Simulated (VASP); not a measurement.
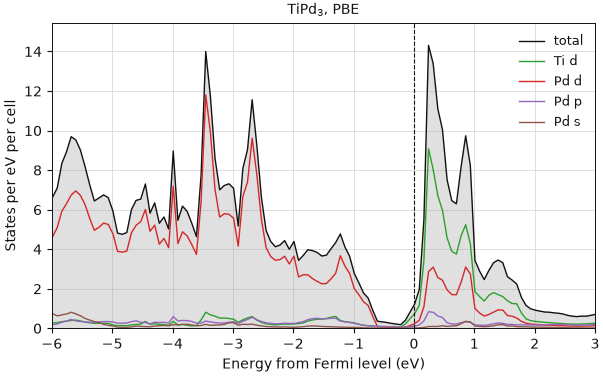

Density of states. Energies are counted from the Fermi level. The partial curves are projected inside the PAW spheres; the rest of the total lies in parts that aren't drawn and between the spheres.

Calculation on TiPd₃, space group Pm-3m, 4 atoms in the cell; cubic a = 3.820 Å.

Computed with VASP 6.6.1: PBE, VASP PAW PBE potentials, release 64 (Ti_sv, Pd), no spin polarisation, no spin-orbit coupling, 11×11×11 k mesh in the self-consistent step, 520 eV cutoff, Fermi-Dirac smearing of 0.05 eV.

Question: What is the density of states at the Fermi level?

Answer: It is a metal. The density of states is about 1.3 per eV and cell at the Fermi level (mean within 0.1 eV) and changes fast nearby: within 0.3 eV it runs from 0.19 to 14 per eV and cell.

The density of states was taken on a 17×17×17 mesh with the tetrahedron method.

The VASP run behind this (4 atoms in its input) took 80 s of wall time on one MPI rank of Intel Xeon 6975P-C (Granite Rapids). Command: `mpirun -np 1 vasp_std > vasp.out`. The host was shared with other jobs, which can slow a run.
